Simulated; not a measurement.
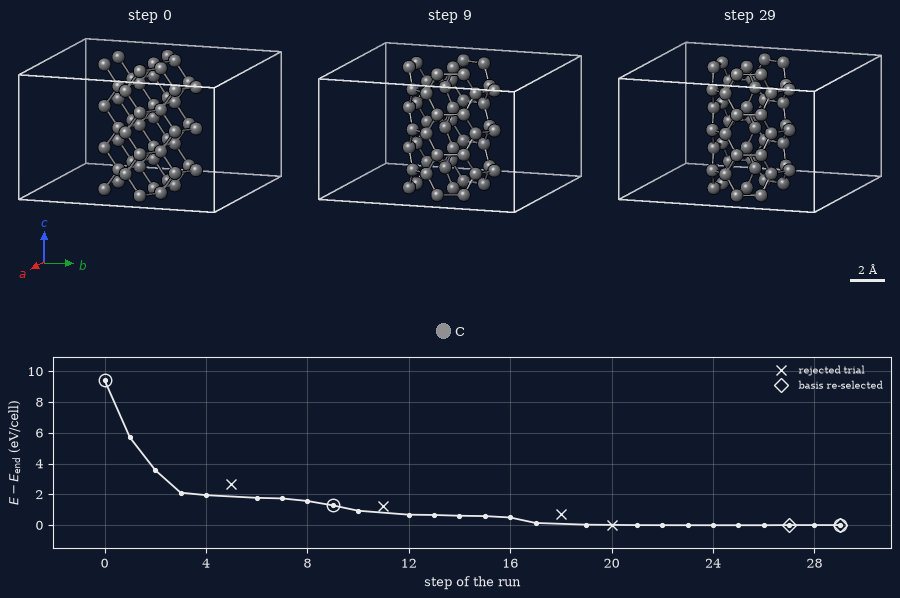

Frames of a relaxation of a wire of composition C, marked on the history of the run. A ball-and-stick model of the 3 repeat of the cell, with the vacuum cut short (origin shifted), seen slightly off an axis.

Case: wire along [1 1 0], 15 atoms a period.

All numbers below come from an electronic-structure code, DFT PBE, scalar-relativistic, plane waves, PAW. (plane-wave cutoff 420 eV; k-point mesh 1 × 1 × 13; occupations gaussian; smearing width 0.05 eV; collinear spin; cell relaxed at fixed a, b, alpha, beta, gamma; force threshold 0.02 eV/Å; at most 45 steps)

### Describe the path.

The energy falls by 9.432 eV per cell of the calculation in 23 accepted moves (29 points after the start). Largest force component: 5.9 eV/Å at the start, 0.0061 eV/Å at the end. The line search rejected the trial steps at points 5, 11, 18, 20 of the run, counted from 0. The SCF was repeated twice at an unchanged geometry on a basis and grid sized afresh for the cell, which shifted the energy by 10.4 meV per cell of the calculation at most. The largest move relative to the structure's centre is that of a C atom, 0.98 Å. Along the periodic axis the drawn cell goes c 7.576 → 7.353 Å (−2.9 %). Near-neighbour distances that change, for instance: C–C 1.546 → 2.646 Å, C–C 1.546 → 2.568 Å, C–C 2.525 → 1.538 Å, C–C 2.961 → 1.981 Å. New near contacts form: C–C (2.53 → 1.54 Å). Near contacts open: C–C (1.55 → 2.57 Å), C–C (1.55 → 2.65 Å). Bond angles that change, for instance: C–C–C 109.5° → 133.2°, C–C–C 109.5° → 126.3°, C–C–C 109.5° → 122.3°. The program noted that the starting moments weren't kept. The run may lie on a higher electronic state than the lowest, so the end point isn't shown to be the ground-state structure. Cost: 8.6 min on 4 threads of Intel(R) Xeon(R) Platinum 8375C CPU @ 2.90GHz (Ice Lake) (shared host), peak memory 1.4 GiB. Energy changes below include the shifts from bases selected anew. From step 0 to 9: C atoms move most (0.68 Å), energy −8.150 eV per cell of the calculation. From step 9 to 29: a C atom moves most (0.63 Å), energy −1.282 eV per cell of the calculation.

```csv
step,"E − E(0), meV/atom","largest force component, eV/Å",note
0,0.00,5.9130,
1,-248.81,2.9948,
2,-390.50,2.0307,
3,-488.13,1.7589,
4,-499.15,1.9608,
5,-452.33,4.4648,rejected
6,-510.67,0.5422,
7,-513.36,0.7111,
8,-524.37,3.3813,
9,-543.30,3.9036,
10,-566.55,1.3849,
11,-547.72,2.8654,rejected
12,-583.75,0.4494,
13,-585.06,0.4522,
14,-588.39,0.5856,
15,-589.91,0.6000,
16,-595.91,0.8971,
17,-619.62,1.2125,
18,-582.30,2.7249,rejected
19,-627.07,0.6614,
20,-626.35,1.0041,rejected
21,-629.01,0.1156,
22,-629.23,0.1955,
23,-629.42,0.0838,
24,-629.46,0.0797,
25,-629.48,0.0208,
26,-629.49,0.0081,
27,-628.79,0.0098,"same geometry, new basis"
28,-628.81,0.0061,
29,-628.80,0.0061,"same geometry, new basis"
```
